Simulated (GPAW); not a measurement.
# NiI2 (R-3m) in GPAW: single point with PBEsol

Aim: the single point of NiI2 with PBEsol.

Everything below comes from runs of GPAW 26.7.0. Logs are shortened: lines on timing, memory, paths and dates and some standing lists are left out, and cuts for length are marked. The log counts tension as positive stress, the text compression.

**1. The structure**

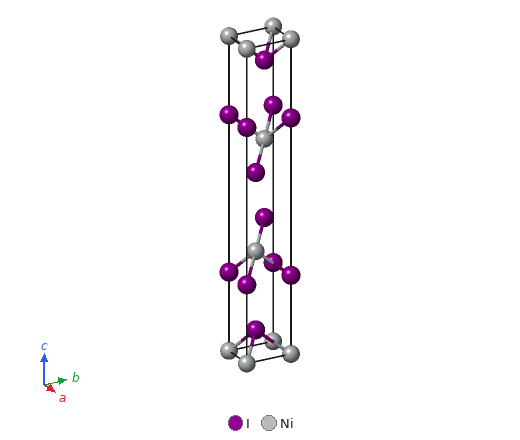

The structure, seen slightly off an axis (iodine purple, nickel light grey).

**2. Single point, PBEsol, collinear spin, ferromagnetic start**

Input file run.py:

```python
from ase import Atoms
from ase.dft.bandgap import bandgap
from ase.io import write
from ase.units import GPa
from gpaw import GPAW, PW, setup_paths

setup_paths.insert(0, '.')

atoms = Atoms(['I', 'I', 'Ni'],
              cell=[[1.946, 1.1235236238, 6.5446666667],
                    [-1.946, 1.1235236238, 6.5446666667],
                    [0.0, -2.2470472477, 6.5446666667]],
              scaled_positions=[[0.75, 0.75, 0.75],
                                [0.25, 0.25, 0.25],
                                [0.0, 0.0, 0.0]],
              pbc=True)
atoms.set_initial_magnetic_moments([0.0, 0.0, 2.0])

calc = GPAW(mode=PW(450),
            xc='PBEsol',
            kpts={'size': (7, 7, 7), 'gamma': True},
            occupations={'name': 'fermi-dirac', 'width': 0.05},
            nbands=28,
            maxiter=120,
            txt='gpaw.txt')
atoms.calc = calc
energy = atoms.get_potential_energy()
forces = atoms.get_forces()
stress = atoms.get_stress()
calc.write('gs.gpw')
write('result.traj', atoms)
print(f'Energy: {energy:.6f} eV')
print('Forces (eV/A):')
print(forces.round(4))
print('Stress (GPa):', (stress / GPa).round(3))
print('Moments:', calc.get_magnetic_moments().round(3))
print('Fermi level:', round(calc.get_fermi_level(), 4), 'eV')
print(f'Gap: {bandgap(calc)[0]:.4f} eV, direct: {bandgap(calc, direct=True)[0]:.4f} eV')
```

Potentials or basis: PAW data sets generated in the run's folder for this functional, pw.

On the command line:

```sh
gpaw-setup -f PBEsol I Ni
OMP_NUM_THREADS=1 python run.py
```

gpaw.txt:

```text
__  _  _
 | _ |_)|_||  |
 |__||  | ||/\| - 26.7.0

Input parameters:
  mode=PW(ecut=450.00000000000006),
  kpts=MonkhorstPack(size=(7, 7, 7), gamma=True),
  maxiter=120,
  nbands=28,
  occupations=Occupations(name='fermi-dirac', width=0.05),
  xc=XC(name='PBEsol')

Diagonalizing LCAO Hamiltonian
Converting LCAO to pw mode

       I

       I

       Ni

Atoms  # Å, Bohr magnetons
|   | symbol |        x |         y |         z |    initial magnetic moments |
|---|--------|----------|-----------|-----------|-----------------------------|
| 0 |      I | 0.000000 | -0.000000 | 14.725500 | ( 0.0000,  0.0000,  0.0000) |
| 1 |      I | 0.000000 | -0.000000 |  4.908500 | ( 0.0000,  0.0000,  0.0000) |
| 2 |     Ni | 0.000000 |  0.000000 |  0.000000 | ( 0.0000,  0.0000,  2.0000) |

Unit cell  # Å
| periodic |         x |         y |        z |  lengths |    angles |
|----------|-----------|-----------|----------|----------|-----------|
|      yes |  1.946000 |  1.123524 | 6.544667 | 6.919674 | 32.666915 |
|      yes | -1.946000 |  1.123524 | 6.544667 | 6.919674 | 32.666915 |
|      yes |  0.000000 | -2.247047 | 6.544667 | 6.919674 | 32.666915 |

Number of symmetries: 12
Symmetry operations  # r_c * U_cc + t_c -> r_c
|    | kind |            matrix            |
|----|------|------------------------------|
|  0 |  E   |  1, 0, 0,  0, 1, 0,  0, 0, 1 |
|  1 |  σ   |  1, 0, 0,  0, 0, 1,  0, 1, 0 |
|  2 |  σ   |  0, 1, 0,  1, 0, 0,  0, 0, 1 |
|  3 |  C3  |  0, 1, 0,  0, 0, 1,  1, 0, 0 |
|  4 |  C3  |  0, 0, 1,  1, 0, 0,  0, 1, 0 |
|  5 |  σ   |  0, 0, 1,  0, 1, 0,  1, 0, 0 |
|  6 |  C2  |  0, 0,-1,  0,-1, 0, -1, 0, 0 |
|  7 |  S6  |  0, 0,-1, -1, 0, 0,  0,-1, 0 |
|  8 |  S6  |  0,-1, 0,  0, 0,-1, -1, 0, 0 |
|  9 |  C2  |  0,-1, 0, -1, 0, 0,  0, 0,-1 |
| 10 |  C2  | -1, 0, 0,  0, 0,-1,  0,-1, 0 |
| 11 |  i   | -1, 0, 0,  0,-1, 0,  0, 0,-1 |

BZ-sampling:
  Number of BZ points: 343
  Number of IBZ points: 44

  Monkhorst-Pack size: [7, 7, 7]
  Monkhorst-Pack shift: [0, 0, 0]

K-points  # in reciprocal-cell coordinates
|     |                                coordinates |     weight |
|-----|--------------------------------------------|------------|
|   0 | (  0.00000000,   0.00000000,   0.00000000) | 0.00291545 |
|   1 | (  0.14285714,   0.00000000,  -0.14285714) | 0.01749271 |
|   2 | (  0.14285714,   0.00000000,   0.00000000) | 0.01749271 |
|   3 | (  0.14285714,   0.14285714,  -0.14285714) | 0.01749271 |
|   4 | (  0.14285714,   0.14285714,   0.00000000) | 0.01749271 |
|   5 | (  0.14285714,   0.14285714,   0.14285714) | 0.00583090 |
|   6 | (  0.28571429,  -0.14285714,  -0.14285714) | 0.01749271 |
|   7 | (  0.28571429,   0.00000000,  -0.28571429) | 0.01749271 |
|   8 | (  0.28571429,   0.00000000,  -0.14285714) | 0.03498542 |
|   9 | (  0.28571429,   0.00000000,   0.00000000) | 0.01749271 |
| ... |                                            |            |
|  43 | (  0.42857143,   0.42857143,   0.42857143) | 0.00583090 |

Plane wave coefficients: 1869
Cutoff: 450.00000000000006 eV

Spin-components: 2 (collinear spins)
Bands:           28
Projectors:      16
Spin-degeneracy: 1
Datatype:        complex128

Parallelization:
  kpt:    1
  domain: 1
  band:   1

Density:
  Valence electrons: 30.0
  Components: 2
  Grid points: [35 35 35]
  Charge: 0.0  # |e|

Potential:
  Grid points: [35 35 35]

species:
  I:
    name:    Iodine
    Z:       53.0
    valence: 7
    core:    46
    charge:  0.0  # [|e|]
    compensation charges:
      type: gauss
      rc: 0.37  # [Å]
      lmax: 2
    cutoffs:
      filter: 2.06  # [Å]
      core: 2.90  # [Å]
    projectors
    | kind |    occ | energy [eV] | rcut [Å] |
    |------|--------|-------------|----------|
    |   5s |  2.000 |     -17.423 |    1.164 |
    |   5p |  5.000 |      -7.100 |    1.164 |
    |    s |        |       9.788 |    1.164 |
    |    p |        |      20.112 |    1.164 |
    |    d |        |       0.000 |    1.164 |

    Using partial waves for I as LCAO basis

  Ni:
    name:    Nickel
    Z:       28.0
    valence: 16
    core:    12
    charge:  0.0  # [|e|]
    compensation charges:
      type: gauss
      rc: 0.36  # [Å]
      lmax: 2
    cutoffs:
      filter: 2.14  # [Å]
      core: 1.98  # [Å]
    projectors
    | kind |    occ | energy [eV] | rcut [Å] |
    |------|--------|-------------|----------|
    |   4s |  2.000 |      -5.661 |    1.164 |
    |   3p |  6.000 |     -71.261 |    1.207 |
    |   4p |  0.000 |      -1.193 |    1.207 |
    |   3d |  8.000 |      -8.901 |    1.138 |
    |    s |        |      21.550 |    1.164 |
    |    d |        |      18.310 |    1.138 |

    Using partial waves for Ni as LCAO basis

Reference energy: -428252.589397  # eV

eigensolver:
  PPCG
  Converge bands: occupied
  niter=2

density mixing:
  MSR1-Mixer
  Pratt-step length: 0.05
  Maximum mixing coefficient: 0.75
  Old densities: 10
  SVD Regularization: 0.005
  Good broyden scale: 1.0
  Trust region scale: 1.0
  Backstep threshold: 4.0
  History deletion threshold: 6.0
  Fourier metric: weight=20.0, sigma=0.015

occupation numbers:
  Fermi-Dirac:
    width: 0.0500  # eV

poisson solver:
  ecut: 3600.0000000000005  # eV

xc functional:
  name: PBEsol with 2 nearest neighbor stencil

convergence criteria:
- Maximum [total energy] change in last 3 cyles: 0.0005 eV / valence electron
- Maximum integral of absolute [dens]ity change: 0.0001 electrons / valence electron
- Maximum integral of absolute [eigenst]ate change: 4e-08 eV^2 / valence electron
maximum number of iterations: 120

SCF iterations
|iter     | |      energy | eigst |  dens |  magmom |
|---------|-|-------------|-------|-------|---------|
|iter:   1| |  -12.673315 | -0.22 |       |  +2.0007|
|iter:   2| |  -11.485929 | -1.92 | -0.83 |  +1.9335|
|iter:   3| |  -11.260773 | -2.21 | -1.00 |  +1.8506|
|iter:   4| |  -11.329464 | -3.15 | -1.32 |  +1.8458|
|iter:   5| |  -11.425084 | -3.20 | -1.34 |  +1.8141|
|iter:   6| |  -11.466557 | -3.16 | -1.68 |  +1.8327|
|iter:   7| |  -11.468707 | -4.57 | -2.34 |  +1.8719|
|iter:   8| |  -11.468977c| -5.08 | -2.59 |  +1.8929|
|iter:   9| |  -11.469251c| -5.46 | -2.88 |  +1.9113|
|iter:  10| |  -11.469335c| -5.96 | -3.33 |  +1.9225|
|iter:  11| |  -11.469325c| -7.58c| -3.89 |  +1.9207|
|iter:  12| |  -11.469325c| -8.26c| -4.31c|  +1.9200|

Converged in 12 steps
Energy contributions relative to reference atoms: (reference = -428252.589397)

Energy contributions:
  Kinetic:          12.258242
  Coulomb:          -9.453638
  Zero:              0.088019
  External:          0.000000
  Xc:              -14.357500
  Entropy:          -0.008896
  Spinorbit:         0.000000
  ----------------------------
  Free energy:     -11.473773
  Extrapolated:    -11.469325

dipole moment: (0.000000, 0.000000, -39.440691)  # |e|*Ang

Total magnetic moment: (0.000000, 0.000000, 1.920018)

Local magnetic moments
|        x |        y |        z |
|----------|----------|----------|
| 0.000000 | 0.000000 | 0.189244 |  # I    0
| 0.000000 | 0.000000 | 0.189244 |  # I    1
| 0.000000 | 0.000000 | 1.249407 |  # Ni   2

Fermi level: 4.788
Eigenvalues  # (at kpt = [0.000, 0.000, 0.000])
| band index |      eig [eV] | occ [0-1] |      eig [eV] | occ [0-1] |
|------------|---------------|-----------|---------------|-----------|
|          0 |       -59.489 |     1.000 |       -57.941 |     1.000 |
|        ... |               |           |               |           |
|          7 |         1.358 |     1.000 |         2.490 |     1.000 |
|          8 |         2.675 |     1.000 |         3.576 |     1.000 |
|          9 |         2.675 |     1.000 |         3.577 |     1.000 |
|         10 |         2.821 |     1.000 |         3.581 |     1.000 |
|         11 |         3.878 |     1.000 |         4.106 |     1.000 |
|         12 |         4.057 |     1.000 |         4.284 |     1.000 |
[... 8 lines left out ...]
|         21 |        13.300 |     0.000 |        13.512 |     0.000 |
|         22 |        13.300 |     0.000 |        13.512 |     0.000 |
|        ... |               |           |               |           |
|         27 |        16.524 |     0.000 |        16.743 |     0.000 |

No gap
No difference between direct/indirect transitions

Forces  # eV/Ang
|       x |        y |        z |
|---------|----------|----------|
| 0.00000 |  0.00000 | -0.99020 |  # I    0
| 0.00000 | -0.00000 |  0.99020 |  # I    1
| 0.00000 |  0.00000 |  0.00000 |  # Ni   2

Stress tensor  # eV/Ang^3
|        x |        y |        z |
|----------|----------|----------|
| 0.015518 | 0.000000 | 0.000000 |
| 0.000000 | 0.015518 | 0.000000 |
| 0.000000 | 0.000000 | 0.030999 |

# Writing to gs.gpw (mode='')
```

It took 2.5 min on 1 thread of Intel Xeon 6975P-C (Granite Rapids), shared host; peak memory 0.31 GiB.

What came out:

```
Free energy            : -11.4738 eV
Pressure               : -3.3 GPa
Largest force          : 0.990 eV/Å
Band gap on the k mesh : none (metal or under the smearing width)
Net moment             : 1.92 μB per cell
Site moments           : I +0.19; Ni +1.25 μB
```

Forces on the atoms (eV/Å):
```
I    0.000  0.000 -0.990
I    0.000  0.000  0.990
Ni   0.000  0.000  0.000
```

Caveat: the cutoff is short for stress and forces, so pressures can be off by a GPa or more; the stock nickel data set gives pressures a few GPa off other programs; semilocal functionals often make such compounds metallic where correlation or magnetic order opens a gap, which also shifts bond lengths; the program warned that so skewed a cell can give wrong results. The run has no spin-orbit coupling, so splittings on I are missing.
